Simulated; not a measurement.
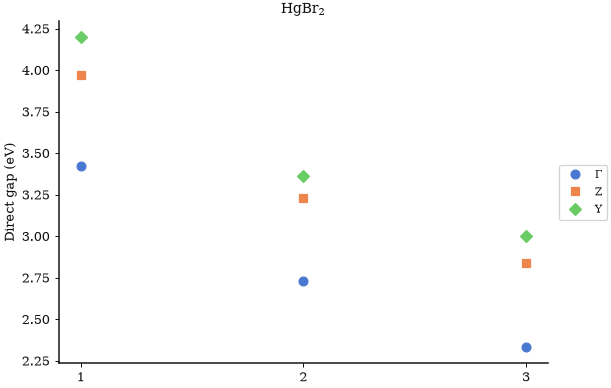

Direct gap at each named k point, by several methods on one cell of HgBr₂, space group Cmc2_1, 6 atoms in the primitive cell, relaxed with r2SCAN+rVV10, then under +3.89 % uniaxial y strain; a = 4.19 Å, b = 4.19 Å, c = 12.52 Å, α = 90.00°, β = 90.00°, γ = 116.50°. All runs are without spin-orbit coupling and carry no moments. Points keep the names that they have in the unstrained cell. The names follow the standardised cell of this lattice; in reduced coordinates of the cell that was run, Z is (0, 0, −0.5) and Y is (0.5, −0.5, 0). The smallest gap is indirect or lies off these points.

> Which column is which method? They are PBE, r2SCAN and HSE06.

1 is HSE06; 2 is r2SCAN; 3 is PBE.

| method | program | Γ (eV) | Z (eV) | Y (eV) |
| --- | --- | --- | --- | --- |
| PBE | unnamed code | 2.33 | 2.84 | 3.00 |
| r2SCAN | unnamed code | 2.73 | 3.23 | 3.36 |
| HSE06 | unnamed code | 3.42 | 3.97 | 4.20 |

> Does HSE06 open these direct gaps by one amount over PBE?

The shifts are +1.09 eV at Γ, +1.13 eV at Z and +1.20 eV at Y, and at points that aren't plotted +1.22 eV (S) and +1.20 eV (T): over the named points that both runs hold, a spread of 0.13 eV on a mean of 1.17 eV, so one shift describes them well.

Settings. PBE: built-in PAW set, 8×8×2 k mesh, 420 eV cutoff, Fermi-Dirac smearing of 0.02 eV. r2SCAN: built-in PAW set, 8×8×2 k mesh, 500 eV cutoff, fixed occupations. HSE06: built-in PAW set, 4×4×2 k mesh, 420 eV cutoff, fixed occupations.

Spin-orbit coupling is left out, which matters for Hg and Br. LDA, GGA and most meta-GGA functionals understate gaps. r2SCAN and HSE06: the PAW data sets were made with another functional. HSE06: the k mesh is thin for exact exchange. Over all k points computed the smallest gap is 2.23 eV in PBE, 2.65 eV in r2SCAN and 3.36 eV in HSE06, from the valence top at (0.333, −0.333, 0) in reduced coordinates to the conduction bottom at Γ. The names follow the standardised cell of this lattice; in reduced coordinates of the cell that was run, S is (0.5, 0, 0) and T is (0.5, −0.5, −0.5).

Wall-clock times with 6 atoms in the input: PBE single point, 9 s; r2SCAN single point, 19 s; HSE06 single point, 1.8 min. They ran on 4 threads of Arm Neoverse V1. Launch command: `dft run input.yaml --threads 4 --pin off --max-ram 4608MiB --backend cpu --events-out ev --progress --plain --runs-dir out`. This isn't a like-for-like benchmark. The hosts were shared, and the program was a development build.
